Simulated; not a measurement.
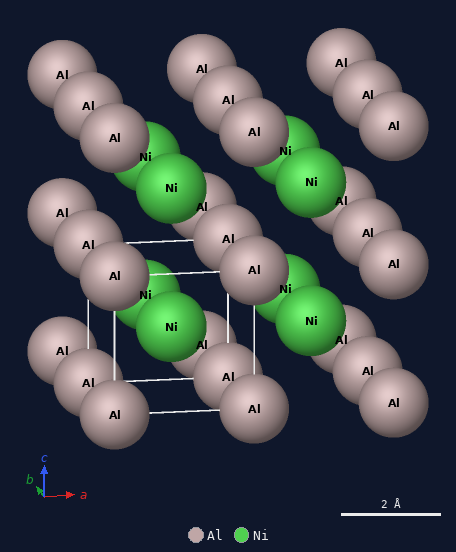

This is crystalline AlNi (set up in Pm-3m). The picture is a spheres-only view of the cell of the calculation, repeated 2 × 2 × 2 with one cell outlined, seen slightly off an axis.

Computed with an electronic-structure code, DFT PBE, scalar-relativistic, plane waves, PAW. (plane-wave cutoff 420 eV; k-point mesh 14 × 14 × 14; occupations gaussian; smearing width 0.1 eV; no spin polarisation)

Change: All lengths are scaled by −2.0 % (volume −6.0 %), the atoms keeping their fractional coordinates. No relaxation follows.

Input file:
```yaml
crystal:
  lattice:
    - [2.8340244411, 0.0, 0.0]
    - [0.0, 2.8340244411, 0.0]
    - [0.0, 0.0, 2.8340244411]
  atoms:
    - { symbol: Al, position: [0.0, 0.0, 0.0] }
    - { symbol: Ni, position: [0.5, 0.5, 0.5] }
basis:
  ecutwfc: 420
kpoints:
  mp_grid: { grid: [14, 14, 14] }
hamiltonian:
  xc: pbe
scf:
  occupations: { method: gaussian, width: 0.1 }
output:
  forces: true
  stress: true
  eigenvalues: true
  write_density: true
  write_potential: true
  elf: true
  volumetric_format: npy
```

Launched with:
```bash
dft run input.yaml --threads 1 --pin off --max-ram 2560MiB --backend cpu --events-out ev --progress --plain --runs-dir out
```

**Predict the response.**

The energy rises by 24.3 meV per atom. Pressure: 0.0 GPa before, 11.3 GPa after. All forces vanish by symmetry. Some distances before and after: Al–Ni 2.505 → 2.454 Å. The space group stays Pm-3m (No. 221).

Drawn alike, the variant:

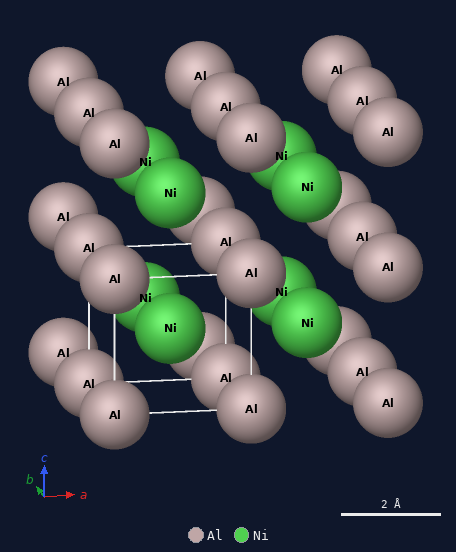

Of two timed runs behind this (PBE single point; inputs of 2 atoms), the shorter took 3.4 s of wall time and the longer 23 s, on one thread of Intel Xeon Platinum 8375C (Ice Lake). The hosts were shared with other jobs. The program was a development build.
